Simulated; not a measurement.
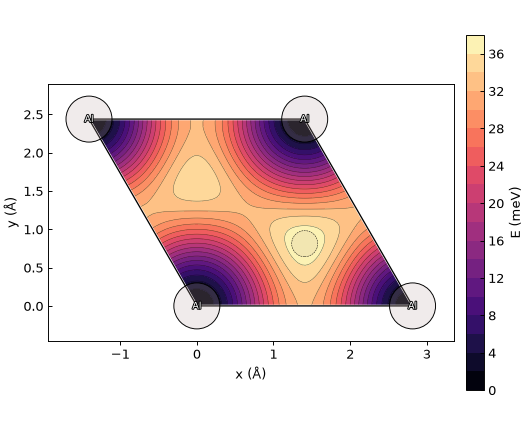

H on an Al(001) slab cut from the P6_3/mmc phase, its upper half relaxed before the scan (36 atoms of substrate and one adsorbate in a 2 × 2 cell). H is moved over the surface cell at a fixed height above a rigid substrate; the origin of the map has the adsorbate above Al33; the height is held at 3.40 Å. Places are given modulo a cell vector. The map is drawn in real space over the plane of the surface. The scan uses a 6 × 6 grid; 10 points were computed and 26 follow by symmetry. Places are given in fractions of the 1 × 1 surface cell. All energies are given in meV relative to the lowest grid point. The runs have no spin polarisation, so an open-shell adsorbate far from the surface lies too high. At a fixed height the lowest place need not be the adsorption site. Method: DFT PBE+D3(BJ), scalar-relativistic, plane waves, PAW. Settings: cutoff 420 eV, k-mesh 6×6×1, gaussian smearing 0.1 eV, no spin polarisation.

In the figure: filled contours, labelled circles for the atoms of the top layer and small ones for the second layer, the outline of one cell of the plane. Between grid points the surface is interpolated.

The lowest grid point is at the top site over a surface Al atom, (0/6, 0/6) of the cell vectors. No other kind of well shows on this grid. The highest grid point, a threefold hollow over a second-layer Al atom, (4/6, 2/6) of the cell vectors, lies 37.4 meV above the lowest. On the interpolated surface the easiest way out of the lowest well to its copy in the next cell or period passes a barrier of about 32 meV. At the lowest point the adsorbate has 1 Al at 3.40 Å as nearest neighbours, at the highest 3 Al at 3.77 Å.

The scan is repeated with another setting: the height is held at 2.80 Å; all else is set up alike.

What will the new map look like?

The lowest place stays at the top site over a surface Al atom, (0/6, 0/6) of the cell vectors. The span from the lowest to the highest grid point grows from 37.4 to 136.1 meV. The easiest pass out of the lowest well goes from about 32 to about 118 meV on the interpolated surfaces. In the new map: at the lowest point the adsorbate has 1 Al at 2.80 Å as nearest neighbours, at the highest 3 Al at 3.24 Å.

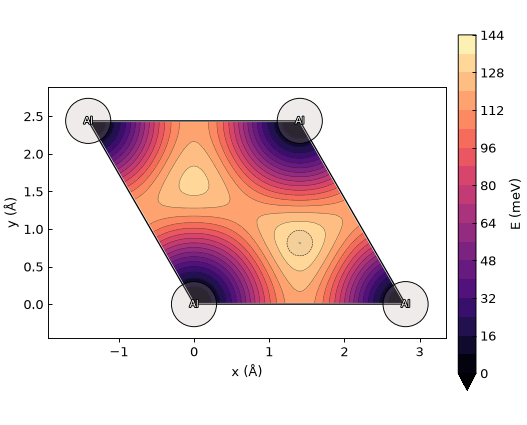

The map after the change, on a colour scale of its own. The picture shows filled contours, labelled circles for the atoms of the top layer and small ones for the second layer, the outline of one cell of the plane. Between grid points the surface is interpolated.

PAW datasets: the set soft_1.

Cost: two timed runs behind this (inputs of 37 atoms) needed 12 min of wall time each, on 2 threads of Intel Xeon Platinum 8259CL (Skylake/Cascade Lake). Launch command: `dft run input.yaml --threads 2 --pin off --max-ram 6144MiB --backend cpu --events-out ev --progress --plain --runs-dir out`. The hosts were shared with other jobs. The program was a development build.
